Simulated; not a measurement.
# La2PdO4 (I4/mmm): the equilibrium volume

At what volume is La2PdO4 (I4/mmm) free of pressure?

Method: DFT PBE, scalar-relativistic, plane waves, PAW.

## Step 1: Starting point

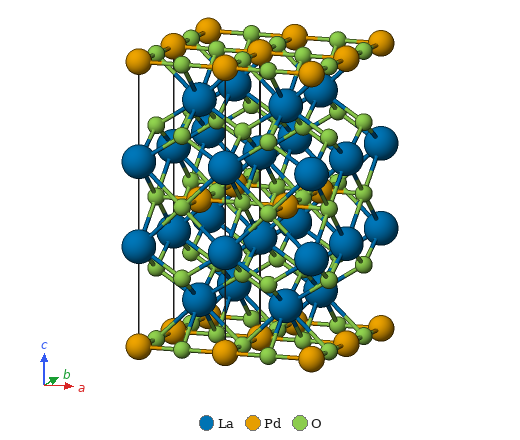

Start, viewed slightly off an axis; lanthanum blue, palladium amber, oxygen green. 2×2×1 cells are drawn. Atoms on the faces are drawn again on the opposite ones. The cell drawn here is the conventional one.

Structure file:

```
CELL_PARAMETERS angstrom
-2.03424 2.03424 6.33096
2.03424 -2.03424 6.33096
2.03424 2.03424 -6.33096
ATOMIC_POSITIONS crystal
La 0.35100 0.35100 0.00000
La 0.64900 0.64900 0.00000
Pd 0.00000 0.00000 0.00000
O 0.50000 0.00000 0.50000
O 0.00000 0.50000 0.50000
O 0.75000 0.25000 0.50000
O 0.25000 0.75000 0.50000
```

The moments start at Pd 2.00 μB.

## Step 2: The first run (PBE, 6×6×6 mesh)

input.yaml

```yaml
crystal:
  lattice:
    - [-2.03423601, 2.03423601, 6.33096386]
    - [2.03423601, -2.03423601, 6.33096386]
    - [2.03423601, 2.03423601, -6.33096386]
  atoms:
    - { symbol: La, position: [0.351, 0.351, 0.0] }
    - { symbol: La, position: [0.649, 0.649, 0.0] }
    - { symbol: Pd, position: [0.0, 0.0, 0.0], spin: 2.0 }
    - { symbol: O, position: [0.5, 0.0, 0.5] }
    - { symbol: O, position: [0.0, 0.5, 0.5] }
    - { symbol: O, position: [0.75, 0.25, 0.5] }
    - { symbol: O, position: [0.25, 0.75, 0.5] }
basis:
  ecutwfc: 420
kpoints:
  mp_grid: { grid: [6, 6, 6] }
hamiltonian:
  xc: pbe
scf:
  occupations: { method: gaussian, width: 0.1 }
  lower_state_search: "off"
output:
  forces: true
  stress: true
  eigenvalues: true
  populations: true
magnetization:
  spin_polarized: true
```

Run with:

```
dft run input.yaml --threads 8 --pin off --max-ram 14336MiB --backend cpu --events-out ev --progress --plain --runs-dir out
```

The log of the run, shortened:

```text
Warning: RAYON_NUM_THREADS=8 ignored (pool sized by the plan → 8); use --threads N
[...]
La: projections on atomic orbitals take those of the free atom [Kr 4d10] 4f0 5s2 5p6 5d1 6s2, of charge +0.00 (hamiltonian.pseudopotentials.projection_atoms); the dataset's partial waves leave at most 1.9e-5 of an orbital's norm unspanned inside its sphere
[...]
Pseudopotentials: kind: paw
Pseudopotential: La, paw, valence charge 11, recommended cutoff 420 eV (normal), La.paw
Pseudopotential: Pd, paw, valence charge 18, recommended cutoff 420 eV (normal), Pd.paw
Pseudopotential: O, paw, valence charge 6, recommended cutoff 420 eV (normal), O.paw
Functional definition: PBE
[...]
Crystal: 7 atoms, lattice volume = 104.793 Å³
[...]
  atom   4  O      0.00000000     0.00000000     0.00000000
  atom   5  O      0.00000000     0.00000000     0.00000000
  atom   6  O      0.00000000     0.00000000     0.00000000
  atom   7  O      0.00000000     0.00000000     0.00000000
[...]
--- Stress (GPa, compression-positive) ---
        1.419956       0.000000       0.000000
        0.000000       1.419956       0.000000
        0.000000       0.000000       0.003098
  P = ⅓ Tr σ = 0.9477 GPa (9.477 kbar)
--- Band table (eV; the first three rows and the last of 60) ---
[...]
--- Löwdin populations: 7 sites ---
  site symbol       q [e]    m [muB]
     0     La     10.2345    -0.0013
     1     La     10.2345    -0.0013
     2     Pd     16.7150     0.0870
     3      O      6.7477     0.0395
     4      O      6.7477     0.0395
     5      O      6.5304     0.0019
     6      O      6.5304     0.0019
  spilling = 0.004061 (of n_electrons = 64.000000)
```

Wall time 11 s (8 threads of Intel Xeon Platinum 8259CL at 2.50GHz (Skylake/Cascade Lake), shared host); peak memory 0.72 GiB.

Result: volume 14.970 Å³/atom, pressure 0.95 GPa, metallic, spin moments in the atoms' spheres Pd 0.08 μB.

## Step 3: Full relaxation (PBE, 8×8×8 mesh)

input.yaml

```yaml
crystal:
  lattice:
    - [-2.03423601, 2.03423601, 6.33096386]
    - [2.03423601, -2.03423601, 6.33096386]
    - [2.03423601, 2.03423601, -6.33096386]
  atoms:
    - { symbol: La, position: [0.351, 0.351, 0.0] }
    - { symbol: La, position: [0.649, 0.649, 0.0] }
    - { symbol: Pd, position: [0.0, 0.0, 0.0], spin: 0.17 }
    - { symbol: O, position: [0.5, 0.0, 0.5], spin: 0.07 }
    - { symbol: O, position: [0.0, 0.5, 0.5], spin: 0.07 }
    - { symbol: O, position: [0.75, 0.25, 0.5] }
    - { symbol: O, position: [0.25, 0.75, 0.5] }
basis:
  ecutwfc: 420
kpoints:
  mp_grid: { grid: [8, 8, 8] }
hamiltonian:
  xc: pbe
scf:
  occupations: { method: gaussian, width: 0.1 }
output:
  forces: true
  stress: true
  eigenvalues: true
  populations: true
magnetization:
  spin_polarized: true
relax:
  adjacent_minimum: "off"
  f_tol: 0.05
  max_steps: 80
  cell: { stress_tol: 0.5 }
```

Run with:

```
dft run input.yaml --threads 8 --pin off --max-ram 14336MiB --backend cpu --events-out ev --progress --plain --runs-dir out
```

The log of the run:

```text
Warning: RAYON_NUM_THREADS=8 ignored (pool sized by the plan → 8); use --threads N
basis.fft_grid_basis auto: the FFT boxes are laid along the combinations [[1, 0, 1], [0, 1, 1], [0, 0, 1]] of the cell's own vectors, 4.068, 4.068 and 6.954 Å long. The dense box has 30×30×48 points. Along the cell's own vectors, as sized, it would have 48×48×48, 2.56 times as many. Of the 16 symmetry operations that the crystal satisfies within crystal.symmetry.tolerance (time reversal apart; of a slab, those that keep its plane) the dense box along the cell's own vectors carries 16, and the one as laid loses 12 of those. basis.fft_grid_basis: typed keeps the cell's own vectors: state it where this run's energies or levels are differenced outside the engine with another run's, or held beside a run that keeps those vectors.
La: projections on atomic orbitals take those of the free atom [Kr 4d10] 4f0 5s2 5p6 5d1 6s2, of charge +0.00 (hamiltonian.pseudopotentials.projection_atoms); the dataset's partial waves leave at most 1.9e-5 of an orbital's norm unspanned inside its sphere
Engine: dft, x86_64-unknown-linux-gnu
Pseudopotentials: kind: paw
Pseudopotential: La, paw, valence charge 11, recommended cutoff 420 eV (normal), La.paw
Pseudopotential: Pd, paw, valence charge 18, recommended cutoff 420 eV (normal), Pd.paw
Pseudopotential: O, paw, valence charge 6, recommended cutoff 420 eV (normal), O.paw
Functional definition: PBE
  parameter kappa = 0.804
  parameter beta = 0.06672455060314922
  exchange = pbe_x(kappa = kappa, mu = beta*pi^2/3)
  correlation = pbe_c(beta = beta)
Crystal: 7 atoms, lattice volume = 104.793 Å³
Basis set: ecut = 420 eV, 2025 PW (Γ), FFT grids on a1+a3, a2+a3, a3, exchange–correlation on 60×60×96 points (8 copies of the dense FFT grid, shifted against one another)
Bands: 40, of which v1, the nominal top of the filled ones, is band 32 counted from 1 (31 counted from 0)
Symmetry: 16 space group operations
Space group: I4/mmm (ITA 139), of the structure as read, at distance tolerance 4.7e-5 Å
Magnetic group: BNS 139.531 (UNI 1191), of the structure as read, at distance tolerance 4.7e-5 Å
k-points: 59 of 512
Non-local potential: La, projectors of the file, l = 0: 3, l = 1: 2, l = 2: 2, l = 3: 3
Non-local potential: Pd, projectors of the file, l = 0: 2, l = 1: 2, l = 2: 2, l = 3: 1
Non-local potential: O, projectors of the file, l = 0: 2, l = 1: 2, l = 2: 1
PAW form: soft (Blöchl's): semilocal exchange-correlation on the pseudo side does not see the compensation charge
PAW one-centre angular grid: La, 590 points (default); XC on 64 Gauss nodes
PAW one-centre angular grid: Pd, 590 points (default); XC on 64 Gauss nodes
PAW one-centre angular grid: O, 110 points (default); XC on 64 Gauss nodes
Initial density: superposition of atomic densities (chi_scale 0.1, normalization cell, long waves kept (reshape's long-wave potential 0.04 eV rms))
Starting moments: Σ|m| = 0.31 μB on 3 of 7 sites
Initial wavefunctions: pseudopotential atomic-orbital guess
Functional: x = pbe(κ = 0.804, μ = 0.2195149727645171), c = pbe(β = 0.06672455060314922)
SCF iter   1: F=—  HF=-21768.594914 eV  |F-HF|=—  |Δ(HF+E_count)|=         —  Δρ=2.37e-1 (↑2.37e-1 ↓2.32e-1)  dr2=5.21e2  dr2_m=1.83e-2  M=0.058 μB ∫|m|=0.106 μB  β_m=0.30  ethr=3.10e-3  ⟨swp⟩=4.7  Hψ=15434  notcnv=0
Mixer restart at iter 1: flushing history
preconditioner: auto → Kerker (q_TF=auto, 2.513 Å⁻¹)  [metal: Δε(μ)=0.001 eV  Ē_g=9.406 eV  σ=0.100 eV  W_gap=0.01  n_scr=32 (ndim 8)  ℏωp=26.2 eV  f_vac=0.000  D(μ)=33.93/eV (n_scr^D=762)]
spin=Collinear: Kerker preconditioning applied to the charge; magnetization (m = ρ↑ − ρ↓) channel mixes plain (no charge-response kernel on spin).
SCF iter   2: F=—  HF=-21755.295856 eV  |F-HF|=—  |Δ(HF+E_count)|=    1.33e1  Δρ=7.88e-2 (↑7.54e-2 ↓7.88e-2)  dr2=2.26e1  dr2_m=7.07e-3  M=0.183 μB ∫|m|=0.184 μB  β_m=0.27  ethr=3.10e-3  ⟨swp⟩=14.8  Hψ=39249  notcnv=0  defer=39
SCF iter   3: F=—  HF=-21751.427925 eV  |F-HF|=—  |Δ(HF+E_count)|=    3.87e0  Δρ=4.88e-2 (↑4.73e-2 ↓4.88e-2)  dr2=8.00e0  dr2_m=3.40e-3  M=0.137 μB ∫|m|=0.145 μB  β_m=0.64  ethr=3.10e-3  ⟨swp⟩=4.1  Hψ=11155  notcnv=0  defer=366
SCF iter   4: F=—  HF=-21750.864442 eV  |F-HF|=—  |Δ(HF+E_count)|=   5.63e-1  Δρ=1.10e-2 (↑1.09e-2 ↓1.10e-2)  dr2=6.03e-1  dr2_m=7.43e-4  M=0.081 μB ∫|m|=0.095 μB  β_m=0.71  ethr=3.10e-3  ⟨swp⟩=10.4  Hψ=21105  notcnv=0  defer=406
SCF iter   5: F=—  HF=-21750.908165 eV  |F-HF|=—  |Δ(HF+E_count)|=   4.37e-2  Δρ=6.69e-3 (↑6.69e-3 ↓6.22e-3)  dr2=4.40e-1  dr2_m=2.24e-4  M=0.059 μB ∫|m|=0.070 μB  β_m=0.86  ethr=9.42e-4  ⟨swp⟩=10.3  Hψ=15056  notcnv=0  defer=461
SCF iter   6: F=—  HF=-21750.913365 eV  |F-HF|=—  |Δ(HF+E_count)|=   5.20e-3  Δρ=6.75e-3 (↑6.75e-3 ↓6.47e-3)  dr2=3.40e-1  dr2_m=8.31e-5  M=0.045 μB ∫|m|=0.051 μB  β_m=0.84  ethr=6.88e-4  ⟨swp⟩=4.4  Hψ=6897  notcnv=0  defer=392
SCF iter   7: F=—  HF=-21750.880011 eV  |F-HF|=—  |Δ(HF+E_count)|=         —  Δρ=5.23e-3 (↑5.23e-3 ↓4.93e-3)  dr2=2.33e-1  dr2_m=7.29e-5  M=0.036 μB ∫|m|=0.042 μB  β_m=0.84  ethr=5.31e-4  ⟨swp⟩=4.9  Hψ=7164  notcnv=0  defer=376
Mixer restart at iter 7: flushing history
SCF iter   8: F=—  HF=-21750.817695 eV  |F-HF|=—  |Δ(HF+E_count)|=         —  Δρ=2.86e-3 (↑2.59e-3 ↓2.86e-3)  dr2=4.76e-2  dr2_m=9.98e-5  M=0.024 μB ∫|m|=0.028 μB  β_m=0.84  ethr=3.64e-4  ⟨swp⟩=7.3  Hψ=9951  notcnv=0  defer=401
Mixer restart at iter 8: flushing history
SCF iter   9: F=—  HF=-21750.813508 eV  |F-HF|=—  |Δ(HF+E_count)|=   4.19e-3  Δρ=1.22e-3 (↑1.22e-3 ↓1.11e-3)  dr2=2.07e-2  dr2_m=5.15e-5  M=0.017 μB ∫|m|=0.020 μB  β_m=0.88  ethr=7.44e-5  ⟨swp⟩=3.7  Hψ=10317  notcnv=0  defer=357
SCF iter  10: F=—  HF=-21750.810176 eV  |F-HF|=—  |Δ(HF+E_count)|=   3.33e-3  Δρ=9.22e-4 (↑8.65e-4 ↓9.22e-4)  dr2=8.90e-3  dr2_m=2.20e-5  M=0.012 μB ∫|m|=0.014 μB  β_m=0.94  ethr=3.23e-5  ⟨swp⟩=2.5  Hψ=6816  notcnv=0  defer=342
SCF iter  11: F=—  HF=-21750.808091 eV  |F-HF|=—  |Δ(HF+E_count)|=   2.08e-3  Δρ=5.23e-4 (↑4.98e-4 ↓5.23e-4)  dr2=1.38e-3  dr2_m=9.01e-7  M=0.002 μB ∫|m|=0.003 μB  β_m=0.84  ethr=1.39e-5  ⟨swp⟩=2.6  Hψ=7568  notcnv=0  defer=344
SCF iter  12: F=—  HF=-21750.808046 eV  |F-HF|=—  |Δ(HF+E_count)|=   4.54e-5  Δρ=2.36e-4 (↑2.36e-4 ↓2.33e-4)  dr2=2.19e-4  dr2_m=1.23e-7  M=0.001 μB ∫|m|=0.001 μB  β_m=0.86  ethr=2.16e-6  ⟨swp⟩=2.3  Hψ=7901  notcnv=0  defer=339
SCF iter  13: F=—  HF=-21750.808043 eV  |F-HF|=—  |Δ(HF+E_count)|=   2.24e-6  Δρ=1.07e-4 (↑1.07e-4 ↓1.06e-4)  dr2=6.32e-5  dr2_m=2.01e-9  M=0.000 μB ∫|m|=0.000 μB  β_m=0.80  ethr=3.43e-7  ⟨swp⟩=2.2  Hψ=7888  notcnv=0  defer=336
SCF iter  14: F=—  HF=-21750.808027 eV  |F-HF|=—  |Δ(HF+E_count)|=   1.69e-5  Δρ=3.39e-5 (↑3.39e-5 ↓3.26e-5)  dr2=8.00e-6  dr2_m=2.95e-9  M=-0.000 μB ∫|m|=0.000 μB  β_m=0.90  ethr=9.87e-8  ⟨swp⟩=2.0  Hψ=6613  notcnv=0  defer=336
SCF iter  15: F=—  HF=-21750.808027 eV  |F-HF|=—  |Δ(HF+E_count)|=   5.13e-7  Δρ=1.37e-5 (↑1.33e-5 ↓1.37e-5)  dr2=1.66e-6  dr2_m=3.38e-9  M=-0.000 μB ∫|m|=0.000 μB  β_m=0.95  ethr=1.25e-8  ⟨swp⟩=2.1  Hψ=7518  notcnv=0  defer=335
SCF iter  16: F=—  HF=-21750.808028 eV  |F-HF|=—  |Δ(HF+E_count)|=   4.08e-7  Δρ=4.04e-6 (↑4.04e-6 ↓4.01e-6)  dr2=8.39e-8  dr2_m=7.92e-10  M=-0.000 μB ∫|m|=0.000 μB  β_m=0.98  ethr=2.59e-9  ⟨swp⟩=2.0  Hψ=7288  notcnv=0  defer=335
SCF iter  17: F=—  HF=-21750.808028 eV  |F-HF|=—  |Δ(HF+E_count)|=   7.50e-8  Δρ=1.42e-6 (↑1.23e-6 ↓1.42e-6)  dr2=8.82e-9  dr2_m=1.37e-10  M=-0.000 μB ∫|m|=0.000 μB  β_m=0.99  ethr=1.31e-10  ⟨swp⟩=2.1  Hψ=7887  notcnv=0  defer=335
iter 18 did not close the SCF: its close was put off until two iterations running show no level that it waits for move by more than its bar (scf_convergence_deferred on its scf_iter line)
SCF iter  18: F=-21750.808028 eV  HF=-21750.808028 eV  |F-HF|=5.97e-10  |Δ(HF+E_count)|=   3.52e-9  Δρ=5.25e-7 (↑5.25e-7 ↓4.84e-7)  dr2=8.52e-10  dr2_m=9.12e-12  M=-0.000 μB ∫|m|=0.000 μB  β_m=0.99  ethr=1.38e-11  ⟨swp⟩=16.9  Hψ=33882  notcnv=0
iter 19 did not close the SCF: its close was put off until two iterations running show no level that it waits for move by more than its bar (scf_convergence_deferred on its scf_iter line)
SCF iter  19: F=-21750.808028 eV  HF=-21750.808028 eV  |F-HF|=3.64e-12  |Δ(HF+E_count)|=  8.37e-11  Δρ=1.05e-7 (↑1.01e-7 ↓1.05e-7)  dr2=2.76e-11  dr2_m=3.20e-12  M=-0.000 μB ∫|m|=0.000 μB  β_m=1.00  ethr=1.33e-12  ⟨swp⟩=1.0  Hψ=13523  notcnv=0
SCF iter  20: F=-21750.808028 eV  HF=-21750.808028 eV  |F-HF|=1.09e-11  |Δ(HF+E_count)|=  1.82e-11  Δρ=6.90e-8 (↑5.33e-8 ↓6.90e-8)  dr2=9.08e-12  dr2_m=7.28e-13  M=-0.000 μB ∫|m|=0.000 μB  ethr=1.00e-12  ⟨swp⟩=1.0  Hψ=9912  notcnv=0
WARN: the starting moments were not kept: the SCF closed with an absolute magnetisation of 5.5e-6 μB, where they sum to 0.31 μB in size (3 sites). That is at most 0.1 of that sum. Measured as dr2_m measures the in/out step, that magnetisation stands 1.2e-11 eV from none, at or under the dr2_threshold of 1.0e-7 eV: it is no larger than a step whose dr2_m would equal this threshold. The system may hold no moment; this SCF shows only that its start led to no more than that. To try another start: raise the starting moments (crystal.atoms[].spin, magnetization.per_species, magnetization.initial_magnetization, or on a non-collinear deck that types none of these the spinor_matrix: blocks that start its atoms; where the total moment is fixed, keep their sum and leave initial_magnetization as it is; typed ones take the place of any that the run laid by itself, positive ones on a crystal's lanthanoids without a Hubbard term where scf.initial_density.shell_occupations: [] is typed) or, if the notice of its spin-set hold's release reads "site moments contracting" or "site moments show no strong build", lengthen the hold (scf.mixing.spin_hold: { on: { confirm: 4 } }). Each may lead to a state that holds a moment. A second SCF, from the converged charge density, with the starting moments and any scf.initial_density.shell_occupations laid on it anew, would have followed, and was not run: the deck does not ask for one (magnetization.retry_lost_moments is false, the default). To let it run, set magnetization.retry_lost_moments: true and run the deck again, where that key's refused combinations let it; where memory then withholds it, that run's warning says so.
SCF 1 converged in 20 iterations: F = -21750.808028 eV  dr2 = 9.08e-12
relax step   1: F+E_penalty+E_count = -21750.80802762 eV  Δ(F+E_penalty+E_count) = +0.000e0 eV  max|allowed force component| = 6.334e-1 eV/Å  Δτ_max = 0.0000 Å  P = +0.741 GPa  Ω = 104.793 Å³  (20 SCF iters, dr2 threshold 1.00e-7 eV, accepted)
[... 20 lines left out ...]
relax step   2: F+E_penalty+E_count = -21750.60208998 eV  Δ(F+E_penalty+E_count) = +2.059e-1 eV  max|allowed force component| = 2.024e0 eV/Å  Δτ_max = 0.1309 Å  P = +0.109 GPa  Ω = 108.410 Å³  energy of the carried Pulay correction = -1.051e-2 eV  (10 SCF iters, dr2 threshold 7.00e-7 eV, rejected (line search))
[... 24 lines left out ...]
relax step   3: F+E_penalty+E_count = -21750.82781980 eV  Δ(F+E_penalty+E_count) = -1.979e-2 eV  max|allowed force component| = 5.877e-2 eV/Å  Δτ_max = 0.0328 Å  P = +0.268 GPa  Ω = 105.605 Å³  energy of the carried Pulay correction = -2.391e-3 eV  (15 SCF iters, accepted)
[... 14 lines left out ...]
relax step   4: F+E_penalty+E_count = -21750.82778984 eV  Δ(F+E_penalty+E_count) = +2.996e-5 eV  max|allowed force component| = 1.582e-2 eV/Å  Δτ_max = 0.0017 Å  P = +0.145 GPa  Ω = 105.681 Å³  energy of the carried Pulay correction = -2.612e-3 eV  (7 SCF iters, dr2 threshold 2.16e-7 eV, accepted)
[... 13 lines left out ...]
relax step   5: F+E_penalty+E_count = -21750.83049678 eV  Δ(F+E_penalty+E_count) = -2.707e-3 eV  max|allowed force component| = 1.588e-2 eV/Å  Δτ_max = 0.0000 Å  P = +0.188 GPa  Ω = 105.681 Å³  stress off target by 2.32e-1 GPa  SCF on the basis re-selected at this cell (its energy is not comparable with the rows above)  (7 SCF iters)
basis re-selected at this cell: Δ(F+E_penalty+E_count) = -2.707e-3 eV, ΔP = +0.042 GPa vs the last step (what re-selecting the basis moved, of the pressure what is left beyond the Pulay correction that the steps carried, after the strain that the cell walked since its last selection, with what the two solves' SCF thresholds leave and, on support functions, any second-order correction that the steps lacked; it is no measure of the basis error at this ecutwfc). This SCF's stress stands 2.32e-1 GPa from its target on what of the cell is left free (relax.cell.stress_tol is 5.00e-1 GPa) and its largest allowed force component is 1.59e-2 eV/Å (relax.f_tol is 5.00e-2 eV/Å): within both
SCF converged after 7 iterations
Magnetization: -0.0000 μB (32.0000 up, 32.0000 down)
Absolute magnetization: 0.0000 μB (∫|ρ↑−ρ↓|, with the PAW one-centre terms)
Spin contamination: 0.0000 ħ² per cell (⟨S²⟩ above its minimum at these occupations)
Per-site moments (μB) at R_I (Å): [(2.506970461734702e-9, 0.9873717312359656), (2.506970409755887e-9, 0.9873717312359659), (-9.417657483949213e-7, 0.8424611448001962), (-4.184991083801571e-7, 0.8424611448001962), (-4.1849910812426957e-7, 0.8424611448001962), (-1.3541925072150767e-8, 0.9873717312359656), (-1.3541925166910028e-8, 0.9873717312359656)]
Free energy (F): -21750.830497 eV
Harris-Foulkes:  -21750.830497 eV  (|F-HF|=5.86e-10)
Internal energy: -21750.815447 eV  (E = F + TS)
E sigma→0 (E₀):  -21750.822972 eV
Entropy (-TS):   -0.015050 eV (-2.150 meV/atom)
Fermi energy:    11.239245 eV
--- Per-component energies (eV) ---
  E_band       = -256.177351
  E_kinetic    = 1596.900924
  E_local      = -4685.584347  (includes V_loc(G=0)·N_el)
  E_nonlocal   = 603.102084
  E_hartree    = 1856.929308
  E_xc         = -743.735144
  E_vxc        = -884.916838  (∫ρ·V_xc dr)
  E_paw        = -15215.793125  (= ΣΔE_a)
  E_vpaw       = -599.549071  (= ΣTr[D̂ρ^β])
  E_aug_tail   = 0.009841  (compensation charges beyond the density's cutoff)
  E_ewald      = -5162.644988
  E_smearing   = -0.015050  (= −TS)
  E_closure    = -0.000000  (closes the sum)
  Σ components = -21750.830497   (vs F -21750.830497, Δ=0.00e0)
--- Forces (eV/Å), atoms counted from 1 ---
  atom   1  La    -0.00000000    -0.00000000     0.01588408
  atom   2  La    -0.00000000    -0.00000000    -0.01588408
  atom   3  Pd    -0.00000000     0.00000000     0.00000000
  atom   4  O      0.00000000     0.00000000     0.00000000
  atom   5  O      0.00000000     0.00000000     0.00000000
  atom   6  O      0.00000000     0.00000000     0.00000000
  atom   7  O      0.00000000     0.00000000     0.00000000
  max |Σ_I F_I| component: 3.79e-19 eV/Å
--- Stress (GPa, compression-positive) ---
        0.231659      -0.000000      -0.000000
       -0.000000       0.231659       0.000000
        0.000000      -0.000000       0.099596
  P = ⅓ Tr σ = 0.1876 GPa (1.876 kbar)
--- Band table (eV; the first three rows and the last of 118) ---
  k-point 0 ↑: bands = ["-73.1787", "-39.1485", "-39.1485", "-38.4284", "-19.2523", "-19.0270", "-7.1246", "-6.0873", "-5.9832", "-4.9987", "-3.0650", "-3.0650", "-2.6984", "-2.6984", "-2.6007", "-1.2200", "7.2354", "7.2354", "7.3304", "8.5092", "8.5494", "8.5805", "8.5805", "8.6979", "9.0564", "9.0564", "9.2373", "9.2373", "9.2430", "9.3308", "10.1295", "10.1706", "10.1706", "14.2508", "15.3675", "15.5059", "15.7485", "15.7485", "15.7511", "15.8428"]
[... 3 lines left out ...]
--- Relaxed structure (4 steps of the walk, 3 accepted, 1 SCFs on fresh bases) ---
  F+E_penalty+E_count = -21750.83049678 eV   max|allowed force component| = 1.588e-2 eV/Å   (the final SCF, on the basis selected at the relaxed cell)
  cell:  # Å, volume = 105.6808 Å³
    - [-2.042330048000476, 2.042330048000476, 6.334087833893534]
    - [2.042330048000476, -2.042330048000476, 6.334087833893534]
    - [2.042330048000476, 2.042330048000476, -6.334087833893534]
  atoms:
    - { symbol: La, position: [0.3485411758337863, 0.3485411758337863, 9.014459370515121e-36] }
    - { symbol: La, position: [0.6514588241662137, 0.6514588241662137, 9.620140256768408e-37] }
    - { symbol: Pd, position: [9.785936427113727e-21, 9.785936427113706e-21, -2.495675107745761e-35] }
    - { symbol: O, position: [0.5, 9.785936427113703e-21, 0.5] }
    - { symbol: O, position: [9.785936427113724e-21, 0.5, 0.5] }
    - { symbol: O, position: [0.75, 0.25, 0.5] }
    - { symbol: O, position: [0.25, 0.75, 0.5] }
--- Löwdin populations: 7 sites ---
  site symbol       q [e]    m [muB]
     0     La     10.2255     0.0000
     1     La     10.2255     0.0000
     2     Pd     16.7171    -0.0000
     3      O      6.7583    -0.0000
     4      O      6.7583    -0.0000
     5      O      6.5264    -0.0000
     6      O      6.5264    -0.0000
  spilling = 0.004102 (of n_electrons = 64.000000)
```

It took 53 s on 8 threads of Intel Xeon Platinum 8259CL at 2.50GHz (Skylake/Cascade Lake), shared host; peak memory 0.95 GiB.

Step by step:

```tsv
step	energy from step 1 (meV/atom)	largest force component (eV/Å)	pressure (GPa)	volume (Å³/atom)
1	0.0	0.633	0.74	14.970
2	29.4	2.024	0.11	15.487
3	-2.8	0.059	0.27	15.086
4	-2.8	0.016	0.15	15.097
5	-3.2	0.016	0.19	15.097
```

Step 1 is the start. Step 2 was tried and not accepted. Step 5 repeats the geometry before it on a plane-wave basis chosen anew for the final cell, which shifts the energy by -0.4 meV/atom. The run keeps the 16 symmetry operations that it found, so it can't reach a distortion that breaks them.

In short: volume 15.097 Å³/atom, pressure 0.19 GPa, metallic, no moment left.

[end of part 1 of 2]
